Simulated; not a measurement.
LiBeSb (space group P6_3mc, No. 186). Coordinates: coordinates from a relaxation with DFT PBE, scalar-relativistic, plane waves, PAW.

```cif
data_structure
_symmetry_space_group_name_H-M 'P 1'
_symmetry_Int_Tables_number 1
_cell_length_a 4.1645
_cell_length_b 4.1645
_cell_length_c 6.7706
_cell_angle_alpha 90.000
_cell_angle_beta 90.000
_cell_angle_gamma 120.000
_cell_volume 101.69
loop_
_atom_site_label
_atom_site_type_symbol
_atom_site_fract_x
_atom_site_fract_y
_atom_site_fract_z
_atom_site_occupancy
Li1 Li 0.00000 0.00000 0.15261 1
Li2 Li 0.00000 0.00000 0.65261 1
Be1 Be 0.33333 0.66667 0.00729 1
Be2 Be 0.66667 0.33333 0.50729 1
Sb1 Sb 0.33333 0.66667 0.39010 1
Sb2 Sb 0.66667 0.33333 0.89010 1
```

Bonds are taken as Be–Sb below 2.9 Å; Li is left out of the net, as the electropositive filling of the structure. Simplification: prune 0- and 1-connected atoms, fold 2-connected ones into links.

What net does this leave?

The result is a uninodal 4-connected, three-periodic net: Be and Sb are 4-connected nodes. It is the lon net, known from lonsdaleite, wurtzite and tridymite. It is a single net, without interpenetration.

```json
{"node": "Be and Sb", "links": "4", "point symbol": "6⁶", "coordination sequence": "4 12 25 44 67 96"}
```

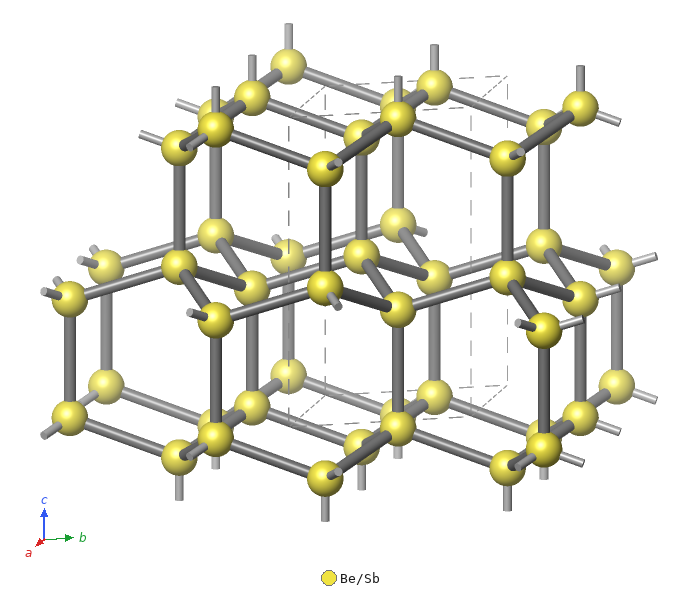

Nodes are coloured by topological kind. Edges to nodes outside the piece are drawn as stubs.

A run of the PBE cell relaxation behind this (6 atoms in its input) took 26 s (wall time) on one thread of Intel Xeon 6975P-C (Granite Rapids). Command: `dft run input.yaml --threads 1 --pin off --max-ram 2560MiB --backend cpu --events-out ev --progress --plain --runs-dir out`. The host was shared with other jobs. The program was a development build.
